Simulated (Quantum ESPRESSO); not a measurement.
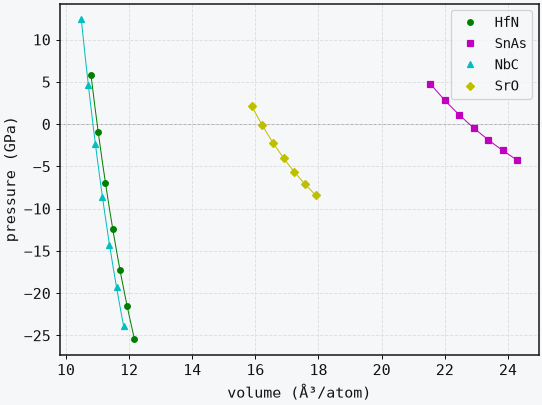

Figure. Pressure against volume, with one curve for each compound, for HfN, NbC, SnAs and SrO (all in space group Fm-3m (No. 225)).

Settings that differ: HfN: density cutoff 4570 eV, wave cutoff 1140 eV, k mesh 10×10×10; SnAs: density cutoff 4350 eV, wave cutoff 1090 eV, k mesh 8×8×8; NbC: density cutoff 4460 eV, wave cutoff 1120 eV, k mesh 10×10×10; SrO: density cutoff 4570 eV, wave cutoff 1140 eV, k mesh 9×9×9.

The fitted equilibrium volumes, smallest first, are NbC 10.860, HfN 10.991, SrO 16.204, SnAs 22.819 Å³/atom. The fitted bulk moduli, smallest first, are SnAs 75.3, SrO 104.7, HfN 310.6, NbC 333.3 GPa. For HfN, the pressure falls from 5.86 GPa at volume 10.79 Å³/atom to −25.41 GPa at 12.17 Å³/atom, and changes sign near 10.99 Å³/atom. For SnAs, the pressure falls from 4.79 GPa at volume 21.54 Å³/atom to −4.25 GPa at 24.29 Å³/atom, and changes sign near 22.79 Å³/atom. For NbC, the pressure falls from 12.38 GPa at volume 10.49 Å³/atom to −23.84 GPa at 11.83 Å³/atom, and changes sign near 10.86 Å³/atom.

Method: plane-wave DFT, no spin polarisation; energies at scaled volumes of the given cell, shape and fractions fixed, counted from the fit's minimum, third-order Birch-Murnaghan fit (Quantum ESPRESSO 7.5). Level: LDA.

- occupations: Fermi–Dirac
- smearing width: 0.05 eV
- potentials: PseudoDojo 0.4.1 SR LDA standard

One of the inputs:
```
&CONTROL
  calculation = 'scf'
  prefix = 'pwscf'
  outdir = './tmp'
  pseudo_dir = './pseudo'
  tprnfor = .true.
  tstress = .true.
  disk_io = 'nowf'
/
&SYSTEM
  ibrav = 0
  nat = 2
  ntyp = 2
  ecutwfc = 82
  nbnd = 15
  occupations = 'smearing'
  smearing = 'fd'
  degauss = 0.00367493
/
&ELECTRONS
  conv_thr = 4d-10
  electron_maxstep = 120
  mixing_beta = 0.5
/
ATOMIC_SPECIES
Nb    92.9064 Nb.upf
C     12.0110 C.upf
CELL_PARAMETERS angstrom
   0.0000000000    2.2345500000    2.2345500000
   2.2345500000    0.0000000000    2.2345500000
   2.2345500000    2.2345500000    0.0000000000
ATOMIC_POSITIONS crystal
Nb     0.0000000000    0.0000000000    0.0000000000
C      0.5000000000    0.5000000000    0.5000000000
K_POINTS automatic
10 10 10 0 0 0
```

Command:
```bash
OMP_NUM_THREADS=1 pw.x -in pw.in > pw.out
```

Timing: 4 timed runs behind this (LDA equation of state; inputs of 2 atoms) needed 98 s to 4.1 min of wall time each, on one thread of various Arm Neoverse and Intel Xeon processors. The hosts were shared with other jobs.
